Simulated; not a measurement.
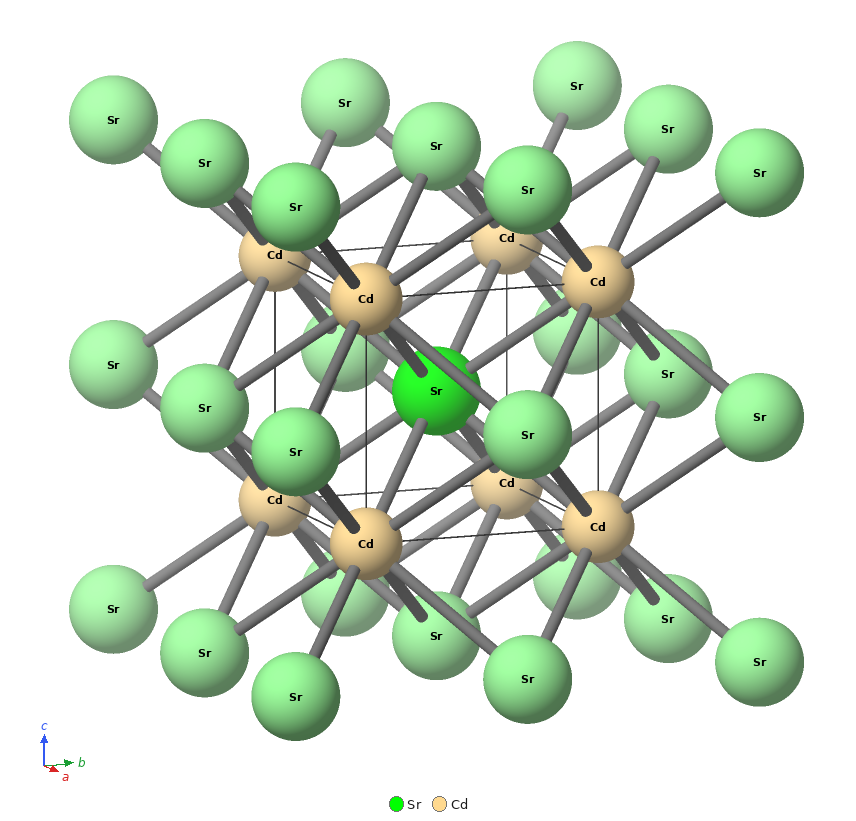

Crystal structure, ball-and-stick style, seen slightly off an axis. Lines trace the edges of the conventional unit cell. Bonds that leave the box are completed with the atoms at their other ends, in fainter colours.

SrCd, caesium chloride (CsCl, B2) type, space group Pm-3m (No. 221), a = 4.072 Å, b = 4.072 Å, c = 4.072 Å, α = 90.00°, β = 90.00°, γ = 90.00°. The cell started as a structure as deposited in the Crystallography Open Database. Earlier steps of the study may have refined or changed the cell and positions. A calculation with the program used it as input.

This one geometry was computed with an electronic-structure code (DFT, plane waves, PAW) at four levels of theory: PBEsol, PBE with spin-orbit coupling, PBE and r2SCAN.

Question: Which level gives the highest pressure at this volume, and what does that say about its equilibrium volume?

Answer: Highest: PBE with spin-orbit coupling (0.0 GPa) and PBE (0.0 GPa), which points to the largest equilibrium volume. Lowest, with the smallest volume: PBEsol (-1.6 GPa). Levels within 0.5 GPa of each other can't be told apart.

Question: How does the band gap change with the level of theory?

Answer: All levels give a metal.

Question: Collect the results in a table.

Answer:
| level | cutoff (eV) | k-mesh of the run's cell | gap (eV) | pressure (GPa) |
| --- | --- | --- | --- | --- |
| PBEsol | 420 | 10×10×10 | metal | -1.6 |
| PBE with spin-orbit coupling | 420 | 10×10×10 | metal | 0.0 |
| PBE | 420 | 10×10×10 | metal | 0.0 |
| r2SCAN | 500 | 10×10×10 | metal | -0.5 |

Gaps are taken on the k-mesh or band path of each run.

Wall time of the runs with 2 atoms in the input: PBE single point, 19 s; PBEsol single point, 19 s; r2SCAN single point, 33 s; PBE single point with spin-orbit coupling, 51 s. They ran on one thread of Arm Neoverse V1. Launch command: `dft run input.yaml --threads 1 --pin off --max-ram 2560MiB --backend cpu --events-out ev --progress --plain --runs-dir out`. This isn't a like-for-like benchmark. The hosts were shared, so the times are rough. The program was a development build.
